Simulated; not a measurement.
Consider this structure.

```cif
data_structure
_symmetry_space_group_name_H-M 'P 1'
_symmetry_Int_Tables_number 1
_cell_length_a 3.6397
_cell_length_b 3.6397
_cell_length_c 6.0556
_cell_angle_alpha 90.000
_cell_angle_beta 90.000
_cell_angle_gamma 120.000
_cell_volume 69.47
loop_
_atom_site_label
_atom_site_type_symbol
_atom_site_fract_x
_atom_site_fract_y
_atom_site_fract_z
_atom_site_occupancy
Hf1 Hf 0.00000 0.00000 0.00000 1
S1 S 0.66667 0.33333 0.76395 1
S2 S 0.33333 0.66667 0.23605 1
```

> Summarise the structure in words.

The material is HfS$_{2}$. The symmetry is that of P-3m1 (No. 164), on a primitive hexagonal lattice. The arrangement is known as cadmium iodide (CdI₂, 1T) type. In the cell are 1 Hf, 2 S, which makes 1 formula unit. The polyhedra are HfS6 octahedra; they share edges. The Hf atoms are each bonded to six S in an octahedral arrangement at 2.54 Å. The neighbours of S are three Hf in a trigonal pyramidal arrangement at 2.54 Å. Some metal-metal contacts may not be counted. The contacts within bonding distance build HfS2 layers parallel to (001).

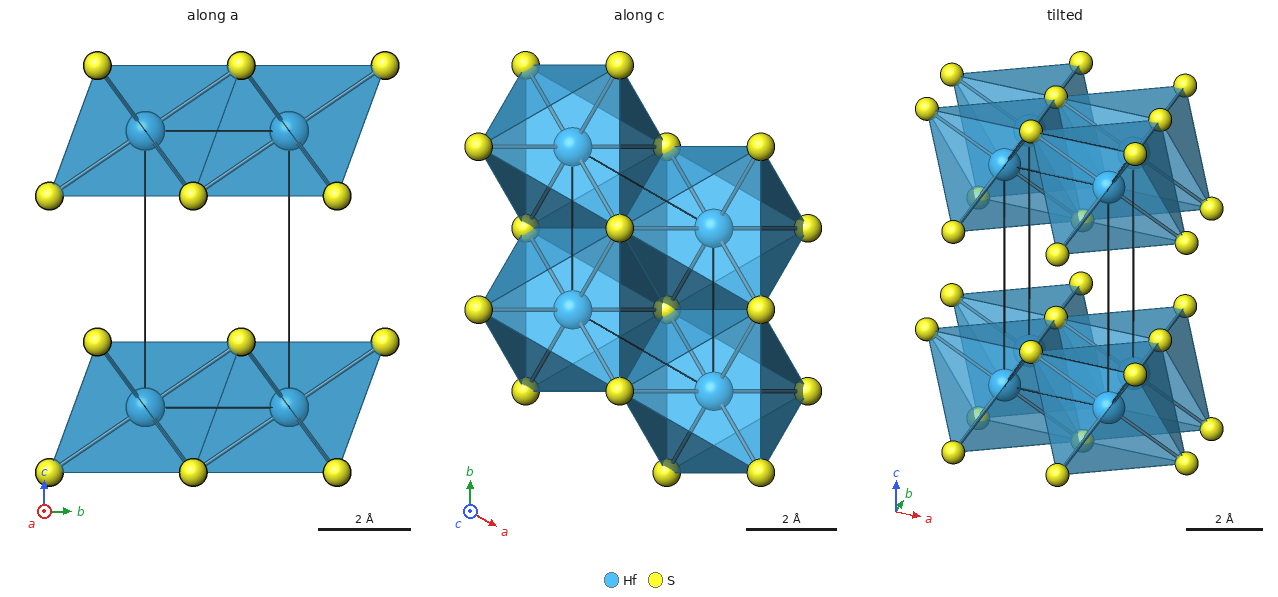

This polyhedral model is shown along the a axis, along the c axis and slightly off an axis. The frame is the conventional unit cell; atoms at its boundary are shown with their periodic copies. Some neighbours outside the box are added.

It derives from a structure listed in the Materials Project. The atoms were relaxed in a fixed cell with DFT PBEsol+D3(BJ), scalar-relativistic, plane waves, PAW.

Run time: the PBEsol+D3(BJ) relaxation behind this (3 atoms in its input) took 15 s on one thread of Arm Neoverse V2, with a peak memory of 0.42 GiB. Command: `dft run input.yaml --threads 1 --pin off --max-ram 2560MiB --backend cpu --events-out ev --progress --plain --runs-dir out`. The host was shared with other jobs. The program was a development build.
